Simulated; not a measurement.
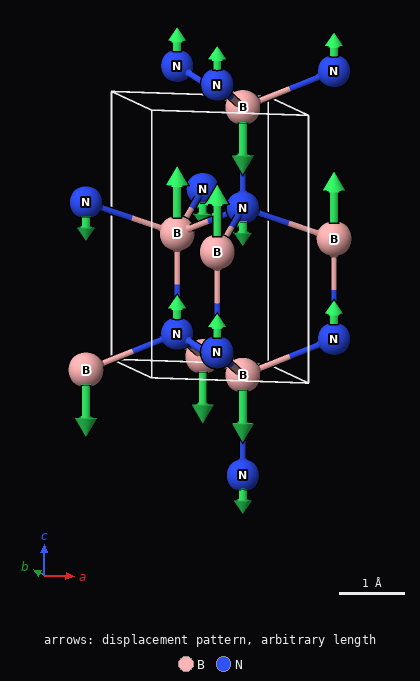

One vibrational mode of a crystal of BN relaxed at 5 GPa at the zone centre. The green arrows give the relative displacements of the atoms. The picture is a ball-and-stick view of the cell of the calculation, seen slightly off an axis.

These are results of DFT PBE, scalar-relativistic, plane waves, PAW, not measurements. Set-up: plane-wave cutoff 420 eV; k-point mesh 12 × 12 × 6; occupations fixed; target pressure 5 GPa; no spin polarisation.

Frequencies are those without the non-analytic (LO–TO) term.

Q: Give the symmetry, activity and frequency of this mode.

A: This is the B₁ mode at 1119 cm⁻¹, the highest optical level, silent by symmetry (neither infrared- nor Raman-active). All motion is along c; atoms of one kind move against one another, with no net shift of any sublattice; the kinetic energy is shared as B 76 %, N 24 %.

The PBE phonon run behind this needed 70 s of wall time on one thread of AMD EPYC 7R43 (Zen 3), with a peak memory of 0.66 GiB. The host was shared, so the time is rough. The program was a development build.
